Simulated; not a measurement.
Consider SiNi2.

Input

```
crystal:
  lattice:
    - [4.9401, 0.0, 0.0]
    - [0.0, 3.72, 0.0]
    - [0.0, 0.0, 7.03]
  atoms:
    - { symbol: Ni, position: [0.325, 0.75, 0.937], spin: 1.0 }
    - { symbol: Ni, position: [0.675, 0.25, 0.063], spin: 1.0 }
    - { symbol: Ni, position: [0.175, 0.25, 0.437], spin: 1.0 }
    - { symbol: Ni, position: [0.825, 0.75, 0.563], spin: 1.0 }
    - { symbol: Ni, position: [0.458, 0.75, 0.297], spin: 1.0 }
    - { symbol: Ni, position: [0.542, 0.25, 0.703], spin: 1.0 }
    - { symbol: Ni, position: [0.042, 0.25, 0.797], spin: 1.0 }
    - { symbol: Ni, position: [0.958, 0.75, 0.203], spin: 1.0 }
    - { symbol: Si, position: [0.786, 0.75, 0.886] }
    - { symbol: Si, position: [0.214, 0.25, 0.114] }
    - { symbol: Si, position: [0.714, 0.25, 0.386] }
    - { symbol: Si, position: [0.286, 0.75, 0.614] }
hamiltonian:
  xc: pbe
  pseudopotentials: { kind: paw }
magnetization:
  spin_polarized: true
kpoints:
  mp_grid: { grid: [5, 5, 3] }
scf:
  occupations: { method: fermi_dirac, width: 0.05 }
output:
  forces: true
  stress: true
  eigenvalues: true
  write_density: true
  write_potential: true
  elf: true
  volumetric_format: npy
relax:
  f_tol: 0.01
  max_steps: 40
```

Launched as:

```sh
dft run input.yaml --threads 4 --pin off --max-ram 11264MiB --backend cpu --events-out ev --progress --plain --runs-dir out
```

Below, planes, directions and counts refer to the conventional cell (a = 4.94 Å, b = 3.72 Å, c = 7.03 Å, α = 90.00°, β = 90.00°, γ = 90.00°).

The fields are those of the run's last geometry, not of the input's.

Space group Pnma; computed pressure about 5 GPa in this cell; the program warned that a starting moment wasn't kept; spin-polarised, but the moments vanished.

Theory: Kohn-Sham DFT of a periodic cell, PBE, built-in PAW.

### What will maps of the valence pseudo-density and electron localisation function show?

Si–Ni (2.30 Å): the density is about 0.47 e/Å³ at the midpoint; the ELF peaks at about 0.70 in the valence shell of Si, 0.9 Å from its nucleus, and is about 0.45 at the midpoint.

### Does the calculation make it a metal, or give it a gap?

It has no gap at the Fermi level at this level of theory.

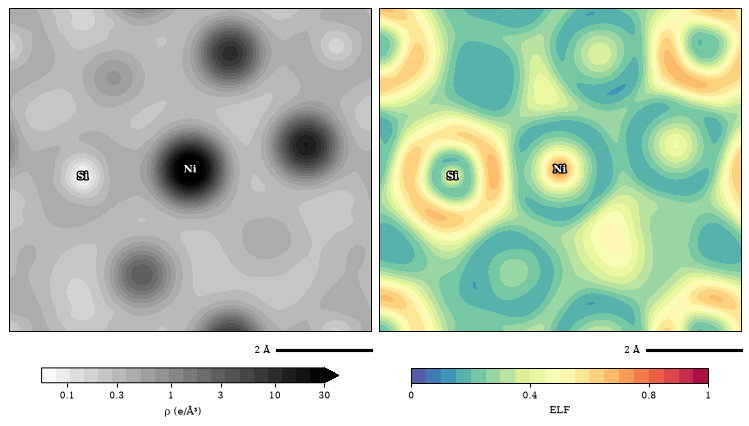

Computed valence pseudo-density and electron localisation function on the (110) plane of the conventional cell, in this order. Atoms just off the plane (Ni, 0.4 Å away and Si, 0.4 Å away) can leave unmarked features too.

Core electrons are frozen (PAW), and the valence fields are smoothed inside the atomic spheres.

Timing: the PBE relaxation behind this (12 atoms in its input) took 59 s on 4 threads of Arm Neoverse V2, with a peak memory of 0.83 GiB. The host was shared, and the program was a development build.
